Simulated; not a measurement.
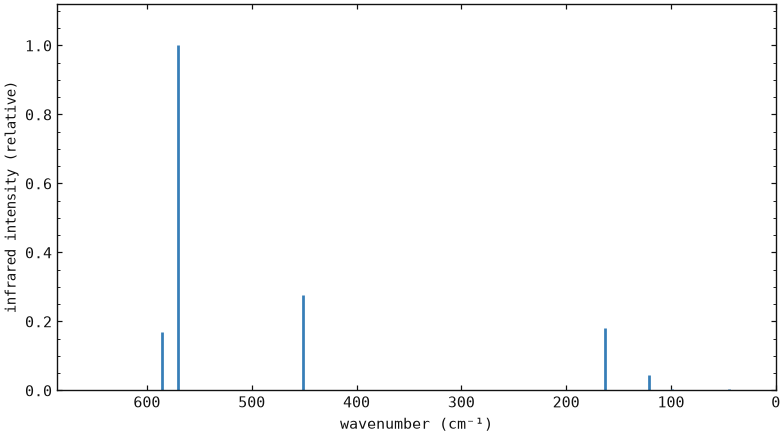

The figure shows the infrared spectrum of the zone-centre phonons for HgO, space group P3_121 (No. 152). The spectrum is scaled to its strongest line. These are zero-field (TO) frequencies; inactive modes don't show.

Structure:
```yaml
crystal:
  lattice:
    - [3.80985, 0.00000, 0.00000]
    - [-1.90492, 3.29942, 0.00000]
    - [0.00000, 0.00000, 9.01321]
  atoms:
    - { symbol: Hg, position: [0.20749, 0.20749, 0.50000] }
    - { symbol: Hg, position: [0.00000, 0.79251, 0.16667] }
    - { symbol: Hg, position: [0.79251, 0.00000, 0.83333] }
    - { symbol: O, position: [0.58556, 0.58556, 0.00000] }
    - { symbol: O, position: [0.00000, 0.41444, 0.66667] }
    - { symbol: O, position: [0.41444, 0.00000, 0.33333] }
```

Computed with an electronic-structure code: infrared-active and silent optical phonons at the zone centre of an insulator with atoms at rest in the given cell, intensity summed over the level, zero macroscopic field, imaginary frequencies are negative; PAW. Level: PBE, no spin polarisation.

wave cutoff 420 eV; k mesh 9×9×4; occupations fixed; pressure 0 GPa.

Which are the strongest infrared lines?

Answer. The strongest infrared line is at 569.9 cm⁻¹, followed by 450.8 (28 % of it), 162.6 (18 % of it) and 585.2 (17 % of it).

Caveats: odd k mesh can miss points on the zone edge.

The PBE phonon run behind this took 6.7 min of wall time on 2 threads (processor not recorded). The program was a development build.
